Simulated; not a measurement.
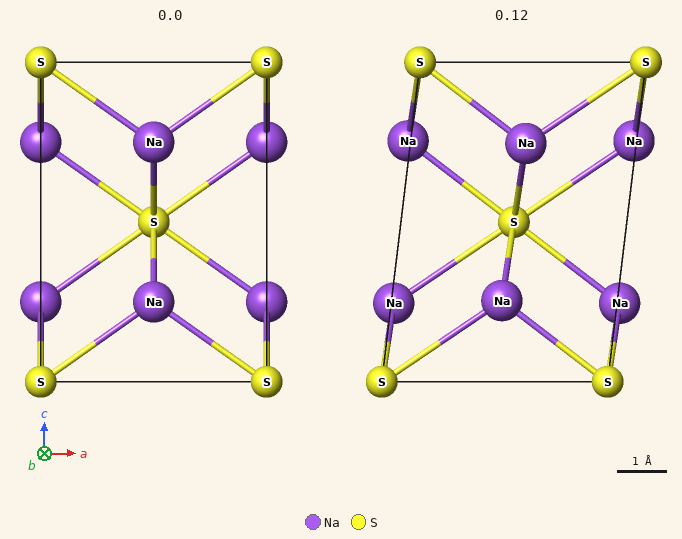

Solid Na2S (set up in Fm-3m), under shear of c along a (cell held, atoms relaxed), with energies (extrapolated to zero smearing) counted from the relaxed crystal, which is the row at zero; the cubic crystal is set up in a tetragonal cell with a = a(cubic)/√2 and c = a(cubic). The picture shows the first and the last member. A ball-and-stick model of the cell of the calculation, seen along the b axis.

Computed with an electronic-structure code: DFT PBE, scalar-relativistic, plane waves, PAW. Settings: plane-wave cutoff 420 eV; k-point mesh 6 × 6 × 4; occupations gaussian; smearing width 0.02 eV; no spin polarisation; atoms relaxed in a fixed cell; force threshold 0.008 eV/Å.

```
strain  energy (meV/atom)  a (Å)  c (Å)  band gap (eV)
   0.0               0.00  4.644  6.567           2.45
  0.02               0.52  4.644  6.569           2.42
  0.04               2.05  4.644  6.573           2.39
  0.06                  ?      ?      ?              ?
  0.08               8.12  4.644  6.588           2.32
  0.12              18.04  4.644  6.614           2.23
```

Q: Estimate the missing row from the others, and compare with the calculation.

A: A parabola through three neighbouring rows (0.02, 0.04, 0.08) gives, with Lagrange weights, (−0.3333)(0.52) + (1.0000)(2.05) + (0.3333)(8.12) = 4.58 meV/atom. The calculation gives 4.59 meV/atom (a = 4.644 Å, c = 6.579 Å). The estimate is 0.01 meV/atom too low. For the gap a parabola through the rows 0.02, 0.04, 0.08 gives 2.36 eV, and the calculation 2.36 eV (semilocal gaps, lower than measured ones as a rule). From the first member to the last: Na–S 2.844 → 2.980 Å, Na–S 2.844 → 2.741 Å, Na–Na 3.284 → 3.215 Å.

The whole series:

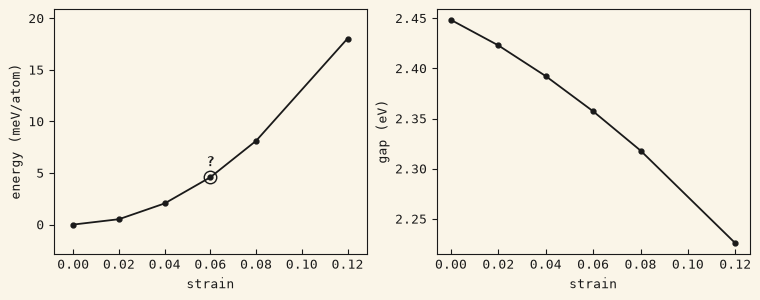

Wall times with 6 atoms in the input, where recorded: PBE single point, 11 s; PBE relaxation (5 runs), 44 to 61 s each. They ran on one thread (processor not recorded). Each time covers all that its run computed. The program was a development build.
